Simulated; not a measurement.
**Ir: a changed input and its effect**

System: Ir (C2/m, 2 atoms in the cell).
Method of run A: DFT LDA, scalar-relativistic, plane waves, PAW, no spin polarisation.

The structure derives from an entry of the Crystallography Open Database. Text and figures count atoms from 1; the logs count them from 0 in places.

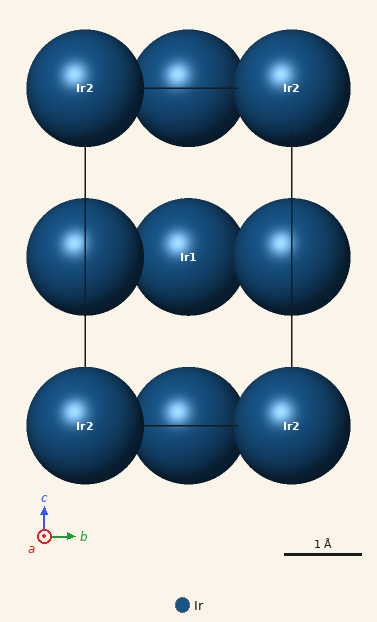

**Figure 1.** The structure as given in the input (spheres-only view of the cell 2 times as large as that of the calculation, set on its symmetry axes, along the a axis; atoms are numbered from 1 in the order of the input). An atom can appear more than once, as a periodic image.

The input, run A:
```yaml
crystal:
  lattice:
    - [0.0, -1.9197, -1.9197]
    - [-1.9197, 0.0, -1.9197]
    - [1.9197, 1.9197, -3.8394]
  atoms:
    - { symbol: Ir, position: [0.4361951451, 0.4361951451, 0.50001828] }
    - { symbol: Ir, position: [0.0638048549, 0.0638048549, -1.828e-05] }
basis:
  ecutwfc: 420
kpoints:
  mp_grid: { grid: [24, 24, 20] }
hamiltonian:
  xc: lda
scf:
  occupations: { method: gaussian, width: 0.15 }
output:
  forces: true
  stress: true
  eigenvalues: true
```

Launched with:
```bash
dft run input.yaml --threads 2 --pin off --max-ram 5120MiB --backend cpu --events-out ev --progress --plain --runs-dir out
```

Hardware: 2 threads of AMD EPYC (Zen 5), 32 GiB of memory available, shared host.

Output, shortened to warnings, some set-up lines, iterations and results (run A):
```
Basis set: ecut = 420 eV, 555 PW (Γ)
Symmetry: 4 space group operations
k-points: 3014 of 11520
Initial density: superposition of atomic densities (neutral atoms: chi_scale 0, normalization atom), corrected by the library's trained network
[...]
SCF iter   1: F=—  HF=-23326.137713 eV  |F-HF|=—  |Δ(HF+E_count)|=         —  Δρ=9.40e-3  dr2=7.00e-3  ethr=1.77e-3  ⟨swp⟩=4.4  Hψ=238576  notcnv=0
SCF iter   2: F=—  HF=-23326.138153 eV  |F-HF|=—  |Δ(HF+E_count)|=   4.40e-4  Δρ=5.11e-3  dr2=2.06e-3  ethr=2.06e-5  ⟨swp⟩=2.3  Hψ=108105  notcnv=0
SCF iter   3: F=—  HF=-23326.138103 eV  |F-HF|=—  |Δ(HF+E_count)|=   4.97e-5  Δρ=4.27e-4  dr2=1.23e-4  ethr=6.05e-6  ⟨swp⟩=2.1  Hψ=88449  notcnv=0
SCF iter   4: F=—  HF=-23326.138090 eV  |F-HF|=—  |Δ(HF+E_count)|=   1.33e-5  Δρ=2.63e-4  dr2=5.42e-5  ethr=3.62e-7  ⟨swp⟩=2.0  Hψ=90645  notcnv=0
SCF iter   5: F=—  HF=-23326.138073 eV  |F-HF|=—  |Δ(HF+E_count)|=   1.72e-5  Δρ=1.06e-4  dr2=8.02e-6  ethr=1.59e-7  ⟨swp⟩=2.1  Hψ=83247  notcnv=0
SCF iter   6: F=—  HF=-23326.138071 eV  |F-HF|=—  |Δ(HF+E_count)|=   1.78e-6  Δρ=2.61e-5  dr2=4.54e-7  ethr=2.36e-8  ⟨swp⟩=2.0  Hψ=88551  notcnv=0
SCF iter   7: F=-23326.138071 eV  HF=-23326.138071 eV  |F-HF|=5.69e-9  |Δ(HF+E_count)|=   1.00e-7  Δρ=3.79e-6  dr2=7.09e-9  ethr=2.94e-10  ⟨swp⟩=4.4  Hψ=212599  notcnv=0
SCF 1 converged in 7 iterations: F = -23326.138071 eV  dr2 = 7.09e-9
SCF converged after 7 iterations
Free energy (F): -23326.138071 eV
Harris-Foulkes:  -23326.138071 eV  (|F-HF|=5.69e-9)
Internal energy: -23326.115182 eV  (E = F + TS)
E sigma→0 (E₀):  -23326.126627 eV
Entropy (-TS):   -0.022888 eV (-11.444 meV/atom)
Fermi energy:    25.387306 eV
--- Per-component energies (eV) ---
  E_band       = -177.072276
  E_kinetic    = 1249.799489
  E_local      = -2170.789152  (includes V_loc(G=0)·N_el)
  E_nonlocal   = 160.499503
  E_hartree    = 830.707957
  E_xc         = -533.685800
  E_vxc        = -600.861941  (∫ρ·V_xc dr)
  E_paw        = -17907.051702  (= ΣΔE_a)
  E_vpaw       = -477.135639  (= ΣTr[D̂ρ^β])
  E_aug_tail   = 0.000092  (compensation charges beyond the density's cutoff)
  E_ewald      = -4956.418773
  E_core_change = 0.823204  (= ΣΔE_core)
  E_smearing   = -0.022888  (= −TS)
  E_closure    = 0.000000  (closes the sum)
  Σ components = -23326.138071   (vs F -23326.138071, Δ=0.00e0)
--- Forces (eV/Å), atoms counted from 1 ---
  atom   1  Ir    -1.25664657    -1.25664657    -0.74298875
  atom   2  Ir     1.25664657     1.25664657     0.74298875
  max |Σ_I F_I| component: 2.22e-16 eV/Å
--- Stress (GPa, compression-positive) ---
        8.496682      18.803116      -2.779813
       18.803116       8.496682      -2.779813
       -2.779816      -2.779816      -4.826176
  P = ⅓ Tr σ = 4.0557 GPa (40.557 kbar)
```

The input of run B differs as follows (lines with − go, lines with + come):
```diff
-    - { symbol: Ir, position: [0.4361951451, 0.4361951451, 0.50001828] }
-    - { symbol: Ir, position: [0.0638048549, 0.0638048549, -1.828e-05] }
+    - { symbol: Ir, position: [0.5239268206, 0.5239268206, 0.499993145] }
+    - { symbol: Ir, position: [-0.0239268206, -0.0239268206, 6.855e-06] }
+  mixing: { algorithm: broyden, beta: 0.2 }
```

What does this change do to the results?

With the same functional and potentials, run B lies 264.8 meV per atom lower. The pressure goes from 4.06 to −6.31 GPa. The largest force goes from 1.926 to 0.988 eV/Å. The SCF takes 6 iterations against 7.

Output, shortened to warnings, some set-up lines, iterations and results (run B):
```
Basis set: ecut = 420 eV, 555 PW (Γ)
Symmetry: 4 space group operations
k-points: 3014 of 11520
Initial density: superposition of atomic densities (neutral atoms: chi_scale 0, normalization atom), corrected by the library's trained network
[...]
SCF iter   1: F=—  HF=-23326.666061 eV  |F-HF|=—  |Δ(HF+E_count)|=         —  Δρ=6.74e-3  dr2=2.54e-3  ethr=1.77e-3  ⟨swp⟩=4.4  Hψ=236853  notcnv=0
SCF iter   2: F=—  HF=-23326.667253 eV  |F-HF|=—  |Δ(HF+E_count)|=   1.19e-3  Δρ=5.63e-3  dr2=1.78e-3  ethr=7.46e-6  ⟨swp⟩=2.0  Hψ=112045  notcnv=0  κ⁻¹=1.0e0(r=1)
SCF iter   3: F=—  HF=-23326.667649 eV  |F-HF|=—  |Δ(HF+E_count)|=   3.96e-4  Δρ=5.31e-4  dr2=3.19e-5  ethr=5.23e-6  ⟨swp⟩=2.2  Hψ=90805  notcnv=0  κ⁻¹=1.6e-3(r=2)
SCF iter   4: F=—  HF=-23326.667644 eV  |F-HF|=—  |Δ(HF+E_count)|=   5.39e-6  Δρ=3.36e-4  dr2=1.28e-5  ethr=9.38e-8  ⟨swp⟩=1.9  Hψ=84746  notcnv=0  κ⁻¹=1.4e-3(r=3)
SCF iter   5: F=—  HF=-23326.667644 eV  |F-HF|=—  |Δ(HF+E_count)|=   1.19e-9  Δρ=1.57e-4  dr2=1.34e-6  ethr=3.76e-8  ⟨swp⟩=2.0  Hψ=86875  notcnv=0  κ⁻¹=3.7e-5(r=4)
SCF iter   6: F=-23326.667644 eV  HF=-23326.667644 eV  |F-HF|=4.91e-8  |Δ(HF+E_count)|=   6.30e-7  Δρ=3.92e-5  dr2=8.36e-8  ethr=2.94e-10  ⟨swp⟩=2.8  Hψ=246275  notcnv=0
SCF 1 converged in 6 iterations: F = -23326.667644 eV  dr2 = 8.36e-8
SCF converged after 6 iterations
Stability not checked: this state was not tested for a lower state beside it, because the mixer in use, unlike msr1, does not test its closes by its own steps (another_mixer; see scf.mixing.algorithm and scf.lower_state_search)
Free energy (F): -23326.667644 eV
Harris-Foulkes:  -23326.667644 eV  (|F-HF|=4.91e-8)
Internal energy: -23326.644609 eV  (E = F + TS)
E sigma→0 (E₀):  -23326.656127 eV
Entropy (-TS):   -0.023035 eV (-11.518 meV/atom)
Fermi energy:    25.470721 eV
--- Per-component energies (eV) ---
  E_band       = -177.448727
  E_kinetic    = 1247.652236
  E_local      = -2147.044200  (includes V_loc(G=0)·N_el)
  E_nonlocal   = 159.563437
  E_hartree    = 819.588875
  E_xc         = -533.281904
  E_vxc        = -600.340429  (∫ρ·V_xc dr)
  E_paw        = -17906.539166  (= ΣΔE_a)
  E_vpaw       = -476.462484  (= ΣTr[D̂ρ^β])
  E_aug_tail   = 0.000093  (compensation charges beyond the density's cutoff)
  E_ewald      = -4967.407186
  E_core_change = 0.823204  (= ΣΔE_core)
  E_smearing   = -0.023035  (= −TS)
  E_closure    = 0.000000  (closes the sum)
  Σ components = -23326.667644   (vs F -23326.667644, Δ=0.00e0)
--- Forces (eV/Å), atoms counted from 1 ---
  atom   1  Ir     0.44751523     0.44751523     0.75890738
  atom   2  Ir    -0.44751523    -0.44751523    -0.75890738
  max |Σ_I F_I| component: 5.55e-17 eV/Å
--- Stress (GPa, compression-positive) ---
       -5.314703       3.355416      -0.007611
        3.355416      -5.314703      -0.007611
       -0.007625      -0.007625      -8.313248
  P = ⅓ Tr σ = -6.3142 GPa (-63.142 kbar)
```

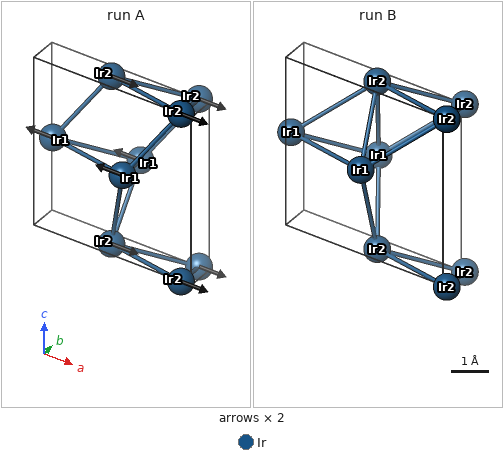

**Figure 2.** The two input geometries at one scale (ball-and-stick view of the cell 2 times as large as that of the calculation, set on its symmetry axes, seen slightly off an axis). The black arrows on the first give the shifts of the atoms relative to the cell, with their mean removed, magnified 2 times. The largest moves, 0.41 Å, are those of Ir1 and Ir2. (The mean shift of all atoms is removed.) The cell doesn't change. Among the contacts that change: Ir1–Ir2 3.100 → 2.591 Å.

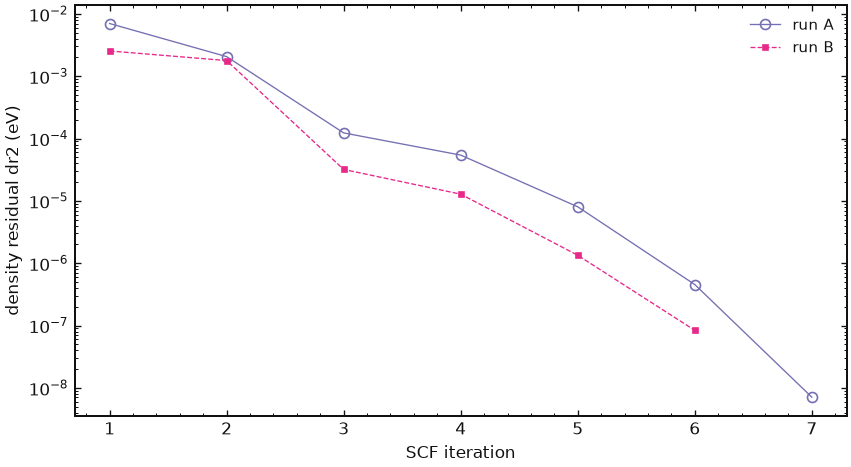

**Figure 3.** Convergence of the two runs: density residual dr2 against the SCF iteration. Run A takes 7 iterations in all, and run B takes 6.

The two runs side by side:

| quantity | run A | run B |
| --- | --- | --- |
| outcome | converged | converged |
| free energy per atom (eV) | −11663.0690 | −11663.3338 |
| energy per atom, smearing taken to zero (eV) | −11663.0633 | −11663.3281 |
| gap on the mesh (eV) | 0.00 | 0.00 |
| pressure (GPa) | 4.06 | −6.31 |
| largest force (eV/Å) | 1.926 | 0.988 |
| SCF iterations | 7 | 6 |
| irreducible k-points | 3014 | 3014 |
| plane waves at Γ | 555 | 555 |
| wall time (shared host) | 13 s | 11 s |

For both runs: Spin–orbit coupling is left out, which matters for Ir. For run B: The cell is under a tension of 6.3 GPa at this level, so it is not at its volume of zero pressure.
